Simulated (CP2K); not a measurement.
**A series of single points on Ru**

System: Ru (P6₃/mmc, 2 atoms in the cell).
Method: Kohn-Sham DFT of a periodic cell, PBEsol, GTH-PBE with UZH-TZVP basis, no spin polarisation (CP2K 2026.2).

The 6 runs differ only in the geometry, by an even scaling of the cell at fixed fractional positions. The structure derives from an entry of the Crystallography Open Database.

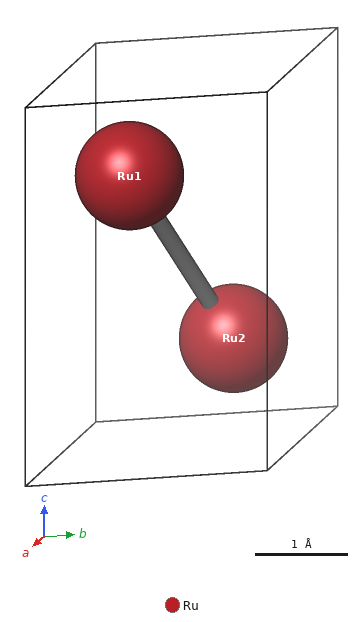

Figure 1. The structure of run 4 (ball-and-stick view of the cell of the calculation, seen slightly off an axis; atoms are numbered from 1 in the order of the input). An atom can appear more than once, as a periodic image.

**Input of run 4**
```
&GLOBAL
  PROJECT ru_eos
  RUN_TYPE ENERGY_FORCE
  PRINT_LEVEL LOW
&END GLOBAL
&FORCE_EVAL
  METHOD QS
  STRESS_TENSOR ANALYTICAL
  &DFT
    BASIS_SET_FILE_NAME BASIS_MOLOPT_UZH
    POTENTIAL_FILE_NAME POTENTIAL_UZH
    WFN_RESTART_FILE_NAME previous-RESTART.kp
    &MGRID
      CUTOFF 450
      REL_CUTOFF 60
      NGRIDS 4
    &END MGRID
    &QS
      METHOD GPW
      EPS_DEFAULT 1.0E-10
    &END QS
    &KPOINTS
      SCHEME MONKHORST-PACK 11 11 6
      GAMMA_CENTERED T
      SYMMETRY T
      SYMMETRY_BACKEND SPGLIB
    &END KPOINTS
    &SCF
      SCF_GUESS RESTART
      EPS_SCF 1.0E-6
      MAX_SCF 100
      ADDED_MOS 16
      CHOLESKY OFF
      EPS_EIGVAL 1.0E-7
      &DIAGONALIZATION ON
        ALGORITHM STANDARD
      &END DIAGONALIZATION
      &MIXING ON
        METHOD BROYDEN_MIXING
        ALPHA 0.4
        BETA 1.5
        NBUFFER 8
      &END MIXING
      &SMEAR ON
        METHOD FERMI_DIRAC
        ELECTRONIC_TEMPERATURE [K] 580.226
      &END SMEAR
    &END SCF
    &XC
      &XC_FUNCTIONAL
        &GGA_X_PBE_SOL
        &END GGA_X_PBE_SOL
        &GGA_C_PBE_SOL
        &END GGA_C_PBE_SOL
      &END XC_FUNCTIONAL
    &END XC
    &PRINT
      &KPOINTS ON
      &END KPOINTS
      &MULLIKEN ON
      &END MULLIKEN
      &MO ON
        ENERGIES T
        OCCUPATION_NUMBERS T
        &EACH
          QS_SCF 0
        &END EACH
        ADD_LAST NUMERIC
      &END MO
    &END PRINT
  &END DFT
  &SUBSYS
    &CELL
      A 2.7237197275 0.0000000000 0.0000000000
      B -1.3618598638 2.3588104769 0.0000000000
      C 0.0000000000 0.0000000000 4.3102577801
      PERIODIC XYZ
    &END CELL
    &COORD
      SCALED
      Ru  0.6666666667 0.3333333333 0.7500000000
      Ru  0.3333333333 0.6666666667 0.2500000000
    &END COORD
    &KIND Ru
      BASIS_SET TZVP-MOLOPT-PBE-GTH-q16
      POTENTIAL GTH-PBE-q16
    &END KIND
    &PRINT
      &ATOMIC_COORDINATES ON
      &END ATOMIC_COORDINATES
      &CELL ON
      &END CELL
    &END PRINT
  &END SUBSYS
  &PRINT
    &FORCES ON
    &END FORCES
    &STRESS_TENSOR ON
    &END STRESS_TENSOR
  &END PRINT
&END FORCE_EVAL
```

Command:
```bash
OMP_NUM_THREADS=1 cp2k.psmp -i ru_eos.inp -o ru_eos.out
```

Run 3 differs from it as follows:
```diff
-      A 2.7237197275 0.0000000000 0.0000000000
-      B -1.3618598638 2.3588104769 0.0000000000
-      C 0.0000000000 0.0000000000 4.3102577801
+      A 2.6876397213 0.0000000000 0.0000000000
+      B -1.3438198606 2.3275642749 0.0000000000
+      C 0.0000000000 0.0000000000 4.2531615502
```

**Results, with one run withheld**

| run | volume per atom (Å³) | free energy per atom, from the lowest run given (meV) | pressure (GPa) |
| --- | --- | --- | --- |
| 1 | 12.760 | 33.18 | 21.28 |
| 2 | 13.032 | 4.87 | 12.30 |
| 3 | 13.303 | ? | ? |
| 4 | 13.846 | 0.00 | −9.12 |
| 5 | 14.118 | 20.30 | −14.73 |
| 6 | 14.389 | 49.56 | −19.70 |

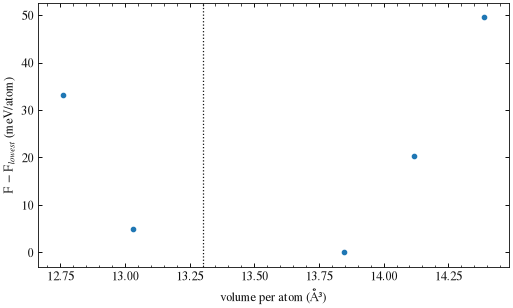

Figure 2. Free energy per atom of the runs given; the dotted line marks run 3.

Fit the runs given and predict run 3.

A cubic polynomial in V^(−2/3) (the Birch–Murnaghan form), fitted to the 5 runs given, misses them by at most 0.02 meV per atom. With x = V^(−2/3) − 0.17547 Å⁻², it reads F = −9.5924 − 2563.2 x + 1.0453e+06 x² + 2.3e+06 x³ (meV per atom). At run 3 it gives −9.02 meV per atom, and the run itself gives −9.05. The slope of the fit gives a pressure −dF/dV of 4.31 GPa there, and the run prints 4.31 GPa. The fit has its minimum at 13.464 Å³ per atom, where V d²F/dV² gives 348 GPa. Cell shape and fractional positions are held, so this is the stiffness under even scaling; the relaxed bulk modulus wasn't computed.

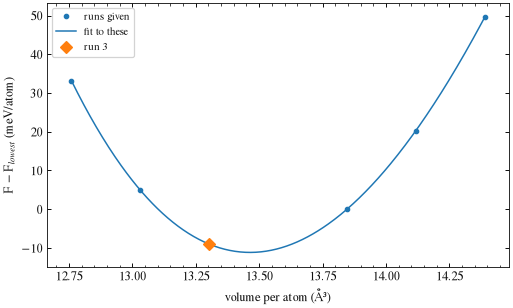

Figure 3. The fit and the withheld run.

**Some lines of the output (run 3)**
```
[...]
 CELL| Volume [angstrom^3]:                                            26.606308
 CELL_REF| Volume [angstrom^3]:                                        26.606308
                        Smear method:                                FERMI_DIRAC
  Step     Update method      Time    Convergence         Total energy    Change
  Fermi energy:                                                 0.70180601749688
  Total energy:                                              -188.20600552843803
  Total energy (extrapolated to T->0):                       -188.20571200188382
 MO| E(Fermi):            0.701806 a.u.         19.097113 eV
```

Run times: 6 timed runs behind this (PBEsol single point; inputs of 2 atoms) needed 89 s to 1.9 min of wall time each (median 96 s), on one thread of Arm Neoverse V2. The hosts were shared, so the times are rough.
